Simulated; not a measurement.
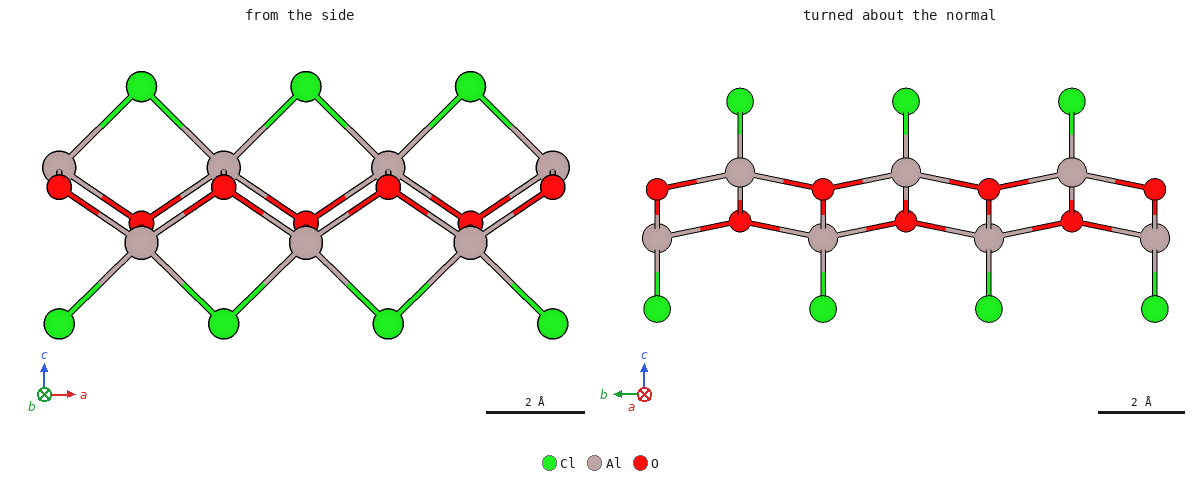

A ball-and-stick picture of a periodic slab, seen from the side and turned about the normal. The surface normal points up in side views; the vacuum is left out. 3×3 cells are drawn in the plane, with atoms at the edges repeated.

The cell holds 2 Al, 2 Cl, 2 O.

**Give the termination of both faces.**

The top face ends in Cl, the bottom face in Cl. The two faces are alike.

**What height do the atoms span?**

About 4.9 Å from the lowest to the highest atom.

**How are the atoms bonded?**

Around each Cl lie two Al in a bent arrangement at about 2.4 Å. Each Al atom is coordinated by four O and two Cl in a distorted octahedral arrangement (about 2.0 Å to O, 2.4 Å to Cl). Each O has four Al at about 2.0 Å. The contacts within bonding distance build AlClO layers parallel to the surface.

The initial geometry was a structure based on an entry of the Crystallography Open Database, from which a slab or single sheet was cut. The cell was then strained or its atoms displaced on purpose. The atoms were relaxed in a fixed cell with DFT PBE+D3(BJ), scalar-relativistic, plane waves, PAW.

Time and hardware: the PBE+D3(BJ) relaxation behind this (6 atoms in its input) took 59 s on one thread (processor not recorded). The program was a development build.
